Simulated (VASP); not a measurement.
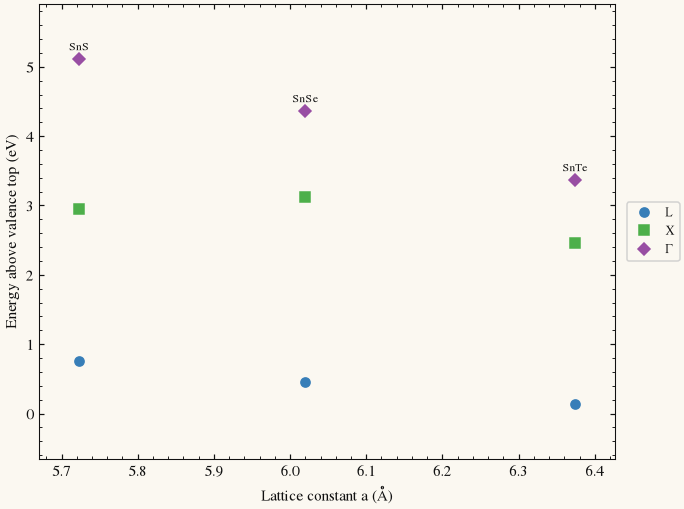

Lowest conduction level at each named k point, counted from the valence-band top at L, for three rocksalt crystals against the lattice constant, each in its database cell. All by VASP with r2SCAN, without spin-orbit coupling, no moments; potentials: VASP PAW PBE potentials, release 64 (S, Sn_d) (SnS); VASP PAW PBE potentials, release 64 (Sn_d, Se) (SnSe); VASP PAW PBE potentials, release 64 (Sn_d, Te) (SnTe).

> How does the value at Γ change from S to Te?

SnS 5.11, SnSe 4.36 and SnTe 3.36 eV: it falls at each step to the heavier element.

> With the valence top at L, which of these have their lowest conduction level there too?

SnS, SnSe and SnTe (direct among these points).

| compound | a (Å) | k mesh | L (eV) | X (eV) | Γ (eV) | smallest gap found (eV) |
| --- | --- | --- | --- | --- | --- | --- |
| SnS | 5.723 | 8×8×8 | 0.75 | 2.95 | 5.11 | 0.67 |
| SnSe | 6.020 | 6×6×6 | 0.45 | 3.12 | 4.36 | 0.45 |
| SnTe | 6.374 | 8×8×8 | 0.14 | 2.45 | 3.36 | 0.14 |

The PAW data sets were made with another functional. LDA, GGA and most meta-GGA functionals understate gaps. Spin-orbit coupling is left out, which matters for Te, Sn and Se. The usual form of SnS is layered orthorhombic. The cell was derived from a database entry in an earlier step, so it needn't be the measured one. The usual form of SnSe is layered orthorhombic. The cell was derived from a database entry in an earlier step, so it needn't be the measured one. SnTe: the cell was derived from a database entry in an earlier step, so it needn't be the measured one. The cells aren't all at rest for this functional, so they lie at different pressures. In SnS the smallest gap lies off the points plotted.

Wall-clock times with 2 atoms in the input: r2SCAN single point (2 runs), 38 to 80 s each on one MPI rank of Intel Xeon Platinum 8488C (Sapphire Rapids); r2SCAN band structure, 4.3 min on one MPI rank of Intel Xeon 6975P-C (Granite Rapids). Launch command: `mpirun -np 1 vasp_std > vasp.out`. This isn't a like-for-like benchmark. The hosts were shared with other jobs.
